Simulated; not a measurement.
**Energy of C along a strain of the cell**

System: C (12 atoms in the cell).
Method: DFT PBE, scalar-relativistic, plane waves, PAW, PAW set soft_1, no spin polarisation.

The 6 runs differ only in the geometry, by a strain of the cell at fixed fractional positions. Against run 4, the strain is εxy = η, εxz = η and εyz = η. The structure derives from an entry of the Crystallography Open Database.

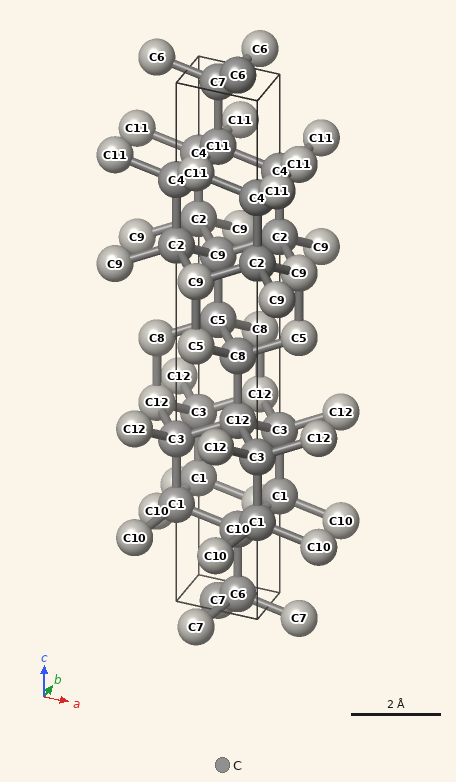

Figure 1. The structure of run 4 (ball-and-stick view of the cell of the calculation, seen slightly off an axis; neighbours outside the cell are drawn fainter; atoms are numbered from 1 in the order of the input). An atom can appear more than once, as a periodic image.

### Input of run 4
```yaml
crystal:
  lattice:
    - [2.4449293754, 0.0, 0.0]
    - [-1.2224646877, 2.1173709495, 0.0]
    - [0.0, 0.0, 12.0562391216]
  atoms:
    - { symbol: C, position: [0.0, 0.0, 0.1868593266] }
    - { symbol: C, position: [0.0, 0.0, 0.6868593266] }
    - { symbol: C, position: [0.0, 0.0, 0.3131406734] }
    - { symbol: C, position: [0.0, 0.0, 0.8131406734] }
    - { symbol: C, position: [0.3333333333, 0.6666666667, 0.5207665411] }
    - { symbol: C, position: [0.6666666667, 0.3333333333, 0.0207665411] }
    - { symbol: C, position: [0.3333333333, 0.6666666667, 0.9792334589] }
    - { symbol: C, position: [0.6666666667, 0.3333333333, 0.4792334589] }
    - { symbol: C, position: [0.3333333333, 0.6666666667, 0.6450950823] }
    - { symbol: C, position: [0.6666666667, 0.3333333333, 0.1450950823] }
    - { symbol: C, position: [0.3333333333, 0.6666666667, 0.8549049177] }
    - { symbol: C, position: [0.6666666667, 0.3333333333, 0.3549049177] }
basis:
  ecutwfc: 520.0
kpoints:
  mp_grid: { grid: [12, 12, 2] }
hamiltonian:
  xc: pbe
  pseudopotentials: { kind: paw, paw: { folder: soft_1 } }
scf:
  occupations: { method: gaussian, width: 0.05 }
output:
  forces: true
  stress: true
  eigenvalues: true
```

Command:
```bash
dft run input.yaml --threads 2 --pin off --max-ram 4096MiB --backend cpu --events-out ev --progress --plain --runs-dir out
```

Run 2 differs from it as follows:
```diff
-    - [2.4449293754, 0.0, 0.0]
-    - [-1.2224646877, 2.1173709495, 0.0]
-    - [0.0, 0.0, 12.0562391216]
+    - [2.4449293754, -0.0923780017, -0.0923780017]
+    - [-1.3024663839, 2.1635599504, -0.0338126954]
+    - [-0.455526973, -0.455526973, 12.0562391216]
```

### Results, with one run withheld

| run | strain parameter η (%) | free energy per atom, from the lowest run given (meV) | pressure (GPa) | gap on the mesh (eV) |
| --- | --- | --- | --- | --- |
| 1 | −5.6701 | 404.30 | 62.05 | 1.19 |
| 2 | −3.7784 | ? | ? | ? |
| 3 | −1.8918 | 43.35 | 48.44 | 3.66 |
| 4 | 0.0000 | 0.00 | 46.84 | 4.69 |
| 5 | 1.8918 | 41.95 | 48.38 | 3.95 |
| 6 | 5.6701 | 366.46 | 60.32 | 2.06 |

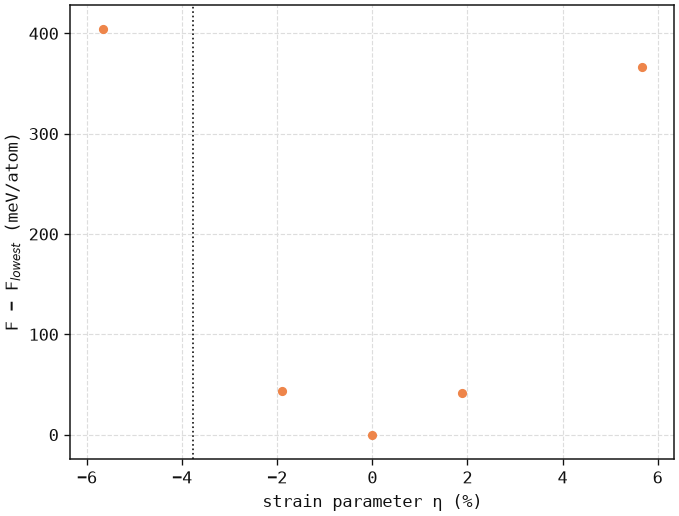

Figure 2. Free energy per atom of the runs given; the dotted line marks run 2.

Fit the runs given and predict run 2.

A cubic polynomial in the coordinate, fitted to the 5 runs given, misses them by at most 0.17 meV per atom. With x = η − 0.0000, it reads F = −0.17149 + 0.0016105 x + 11.992 x² − 0.10384 x³ (meV per atom). At run 2 it gives 176.63 meV per atom, and the run itself gives 176.10. The fit has its minimum at η = −0.0001 %. The fit misses that run by 0.53 meV per atom. The gap on the mesh lies between 1.19 eV (run 1) and 4.69 eV (run 4); run 2 has 2.44 eV. These are gaps of this functional on this mesh, which can miss the band edges; they aren't the measured gap.

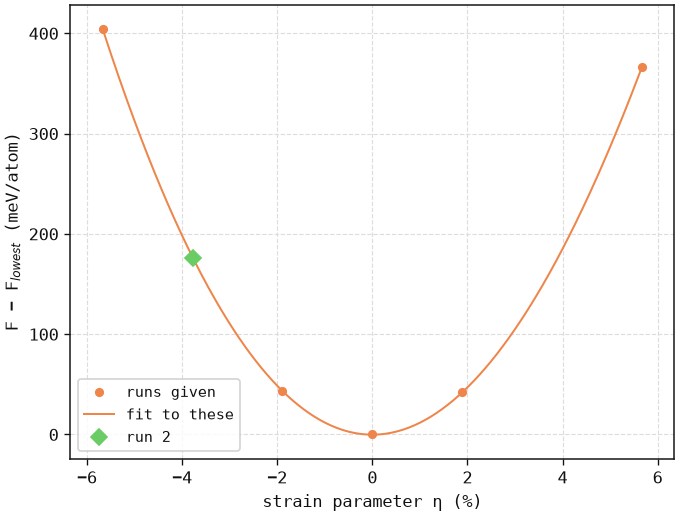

Figure 3. The fit and the withheld run.

### Output, shortened to warnings, some set-up lines, iterations and results (run 2)
```
Basis set: ecut = 520 eV, 1695 PW (Γ), exchange–correlation on 40×40×180 points (8 copies of the dense FFT grid, shifted against one another)
Symmetry: 2 space group operations
k-points: 148 of 288
Initial density: superposition of atomic densities (chi_scale 0.1, normalization cell)
[...]
SCF iter   1: F=—  HF=-3011.098751 eV  |F-HF|=—  |Δ(HF+E_count)|=         —  Δρ=1.63e-1  dr2=1.15e1  ethr=3.10e-3  ⟨swp⟩=6.1  Hψ=24731  notcnv=0  defer=110
SCF iter   2: F=—  HF=-3007.197023 eV  |F-HF|=—  |Δ(HF+E_count)|=    3.90e0  Δρ=6.58e-2  dr2=1.73e0  ethr=3.10e-3  ⟨swp⟩=3.0  Hψ=11880  notcnv=0  defer=817
SCF iter   3: F=—  HF=-3006.707308 eV  |F-HF|=—  |Δ(HF+E_count)|=   4.90e-1  Δρ=5.76e-3  dr2=6.86e-3  ethr=3.10e-3  ⟨swp⟩=2.3  Hψ=8432  notcnv=0  defer=817
SCF iter   4: F=—  HF=-3006.711786 eV  |F-HF|=—  |Δ(HF+E_count)|=   4.48e-3  Δρ=5.75e-4  dr2=2.81e-4  ethr=1.43e-5  ⟨swp⟩=2.3  Hψ=8701  notcnv=0  defer=377
SCF iter   5: F=—  HF=-3006.711746 eV  |F-HF|=—  |Δ(HF+E_count)|=   3.93e-5  Δρ=1.99e-4  dr2=1.66e-5  ethr=5.86e-7  ⟨swp⟩=2.0  Hψ=7123  notcnv=0  defer=377
SCF iter   6: F=—  HF=-3006.711736 eV  |F-HF|=—  |Δ(HF+E_count)|=   1.04e-5  Δρ=4.79e-5  dr2=4.42e-7  ethr=3.45e-8  ⟨swp⟩=2.1  Hψ=7518  notcnv=0  defer=377
SCF iter   7: F=-3006.711737 eV  HF=-3006.711737 eV  |F-HF|=8.76e-10  |Δ(HF+E_count)|=   7.30e-7  Δρ=8.07e-6  dr2=2.33e-8  ethr=2.08e-10  ⟨swp⟩=11.5  Hψ=24230  notcnv=0
SCF 1 converged in 7 iterations: F = -3006.711737 eV  dr2 = 2.33e-8
SCF converged after 7 iterations
Free energy (F): -3006.711737 eV
Harris-Foulkes:  -3006.711737 eV  (|F-HF|=8.76e-10)
Internal energy: -3006.711737 eV  (E = F + TS)
E sigma→0 (E₀):  -3006.711737 eV
Fermi energy:    17.136485 eV
--- Per-component energies (eV) ---
  E_band       = 265.279139
  E_kinetic    = 1118.084216
  E_local      = -622.710821  (includes V_loc(G=0)·N_el)
  E_nonlocal   = 280.885794
  E_hartree    = 152.459716
  E_xc         = -582.011269
  E_vxc        = -719.530178  (∫ρ·V_xc dr)
  E_paw        = -1203.098236  (= ΣΔE_a)
  E_vpaw       = -96.368835  (= ΣTr[D̂ρ^β])
  E_aug_tail   = 0.000019  (compensation charges beyond the density's cutoff)
  E_ewald      = -2150.321157
  E_smearing   = -0.000000  (= −TS)
  E_closure    = -0.000000  (closes the sum)
  Σ components = -3006.711737   (vs F -3006.711737, Δ=0.00e0)
--- Forces (eV/Å), atoms counted from 1 ---
  atom   1  C     -0.16123626     0.50249717     0.09909370
  atom   2  C      1.60290984     0.83975746     0.51630276
  atom   3  C     -1.60290984    -0.83975746    -0.51630276
  atom   4  C      0.16123626    -0.50249717    -0.09909370
  atom   5  C      1.29683085     0.74136778     0.37875227
  atom   6  C     -0.05067792     0.40761933     0.06177607
  atom   7  C      0.05067792    -0.40761933    -0.06177607
  atom   8  C     -1.29683085    -0.74136778    -0.37875227
  atom   9  C     -1.24410232    -0.72176209    -0.34639958
  atom  10  C      0.02528015    -0.39640360    -0.04096517
  atom  11  C     -0.02528015     0.39640360     0.04096517
  atom  12  C      1.24410232     0.72176209     0.34639958
  max |Σ_I F_I| component: 1.11e-16 eV/Å
--- Stress (GPa, compression-positive) ---
       53.893477      49.625948      42.808080
       49.625945      54.249973      42.459956
       42.808080      42.459961      52.029223
  P = ⅓ Tr σ = 53.3909 GPa (533.909 kbar)
```

Time and hardware: 6 timed runs behind this (PBE single point; inputs of 12 atoms) took 6.2 to 26 s of wall time each (median 24 s), on 2 threads of Arm Neoverse N1. The hosts were shared, so the times are rough. The program was a development build.
